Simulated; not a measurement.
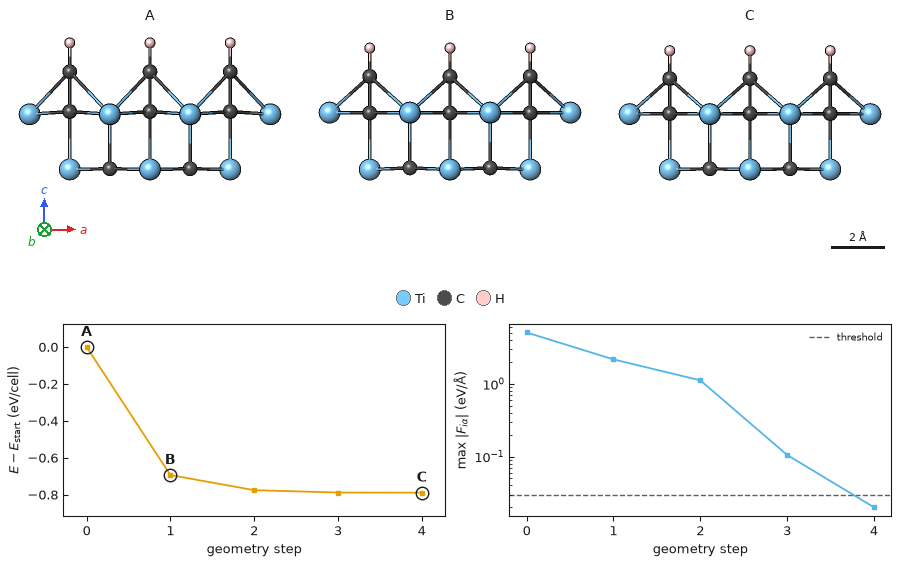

Frames of a constrained relaxation of a slab of composition Ti4HC5 (cut from the Fm-3m phase), marked on the history of the run. Style: ball-and-stick. Shown: the atoms within 5.8 Å of the atom that moves most (axes of the 2 × 2 repeat of the cell, outlined in the plane, without the vacuum), along the b axis.

Case: CH put at a top C site. The slab is the (1 0 0) face of TiC with CH on it. 4 atoms are held fixed.

Method: DFT r2SCAN, scalar-relativistic, plane waves, PAW.

Input
```yaml
crystal:
  lattice:
    - [3.060358149, 0.0, 0.0]
    - [0.0, 3.060358149, 0.0]
    - [0.0, 0.0, 26.592]
  atoms:
    - { symbol: Ti, position: [0.5, 0.5, 0.319645006] }
    - { symbol: C, position: [0.0, 0.0, 0.319645006] }
    - { symbol: Ti, position: [0.0, 0.0, 0.401022864] }
    - { symbol: C, position: [0.5, 0.5, 0.401022864] }
    - { symbol: Ti, position: [0.5, 0.5, 0.4814664218] }
    - { symbol: C, position: [0.0, 0.0, 0.4824123192] }
    - { symbol: Ti, position: [0.0, 0.0, 0.5605313912] }
    - { symbol: C, position: [0.5, 0.5, 0.5643878706] }
    - { symbol: C, position: [0.5, 0.5, 0.6215479187] }
    - { symbol: H, position: [0.5, 0.5, 0.662913743] }
basis:
  ecutwfc: 500
kpoints:
  mp_grid: { grid: [9, 9, 1] }
hamiltonian:
  xc: r2scan
scf:
  occupations: { method: gaussian, width: 0.1 }
output:
  forces: true
  eigenvalues: true
  write_density: true
  write_potential: true
  elf: true
  volumetric_format: npy
relax:
  adjacent_minimum: "off"
  f_tol: 0.03
  max_steps: 70
  constraints: [{ sites: [0, 1, 2, 3] }]
efield:
  axis: 3
  dipole_correction: true
  ramp_width: 0.04
```

Run as
```bash
dft run input.yaml --threads 2 --pin off --max-ram 5120MiB --backend cpu --events-out ev --progress --plain --runs-dir out
```

Question: Describe the path.

Answer: After 4 geometry steps the energy has fallen by 0.789 eV per cell of the calculation. The largest force component left free by the constraints goes from 5.1 to 0.02 eV/Å. H10 moves most: 0.30 Å along the normal (−c). Largest moves by element: H 0.30 Å, C 0.26 Å, Ti 0.01 Å. The lattice vectors keep their values. Some distances before and after: C8–C9 1.520 → 1.334 Å, Ti7–C9 2.705 → 2.553 Å, Ti5–C8 2.205 → 2.133 Å, C9–H10 1.100 → 1.064 Å. Among the angles between lasting bonds that change: Ti7–C9–Ti7 106.3° → 115.9°, Ti7–C9–H10 126.9° → 122.0°, Ti7–C9–Ti7 68.9° → 73.7°. From step 0 to 1: H10 moves most (0.20 Å), energy −0.693 eV per cell of the calculation. From step 1 to 4: H10 moves most (0.10 Å), energy −95.4 meV per cell of the calculation.

Limits of the set-up: the periodic images lie only 3.1 Å apart, so the values are limited by the cell's size.

The r2SCAN relaxation behind this (10 atoms in its input) took 3.8 min (wall time) on 2 threads of Arm Neoverse N1, with a peak memory of 1.1 GiB. The host was shared, so the time is rough. The program was a development build.
